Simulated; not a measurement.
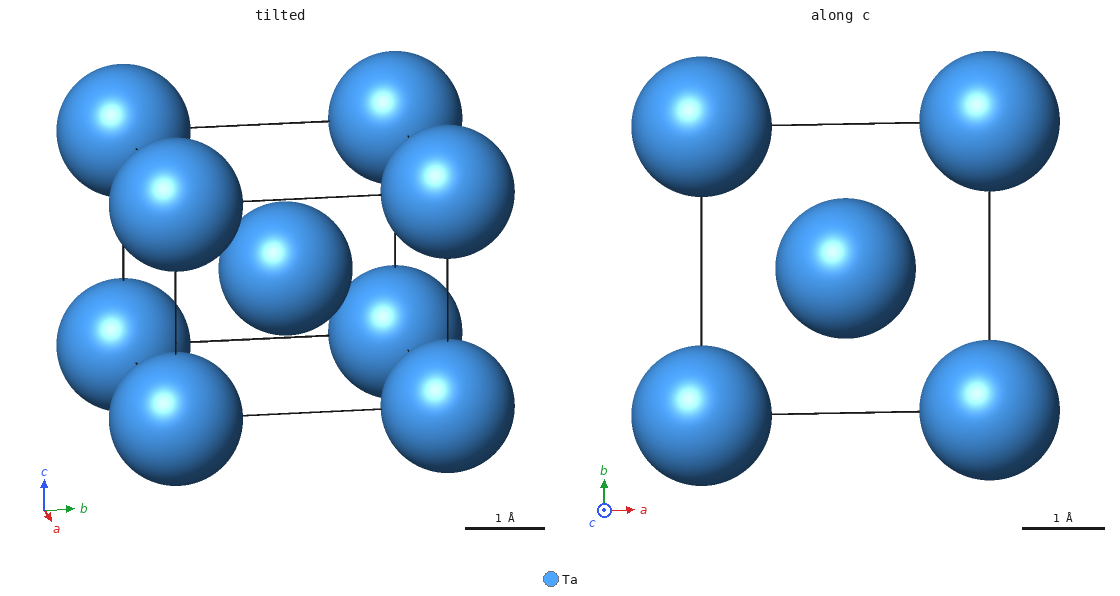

Figure: spheres-only view slightly off an axis and along the c axis. The lines enclose the drawn cell (a repeat of the simulation cell); boundary atoms appear with their images.

Ta, a = 3.53 Å, b = 3.54 Å, c = 2.85 Å, α = 90.00°, β = 90.00°, γ = 88.89°.

Setup: DFT PBE, scalar-relativistic, plane waves, PAW; plane waves to 420 eV, k-points about 0.30 Å⁻¹ apart, Gaussian smearing of 0.1 eV, no spin polarisation.

Question: What is the electronic character?

Answer: A metal: bands cross the Fermi level.

Question: How far is the cell from zero pressure?

Answer: The computed pressure is 9.7 GPa (compressed: it would expand). The stress isn't hydrostatic: its largest component is 19.8 GPa in size.

Origin of the cell: a structure as deposited in the Crystallography Open Database. The cell was then strained or its atoms displaced on purpose. It went into a calculation with the program.

At this level of theory the cell isn't at rest (compressed, at 10 GPa), so its distances can differ from those at equilibrium, the more so the softer the solid.

Time and hardware: the PBE single point behind this needed 5.2 s of wall time on one thread of Arm Neoverse V2, with a peak memory of 0.36 GiB. Command: `dft run input.yaml --threads 1 --pin off --max-ram 2560MiB --backend cpu --events-out ev --progress --plain --runs-dir out`. The host was shared, so the time is rough. The program was a development build.
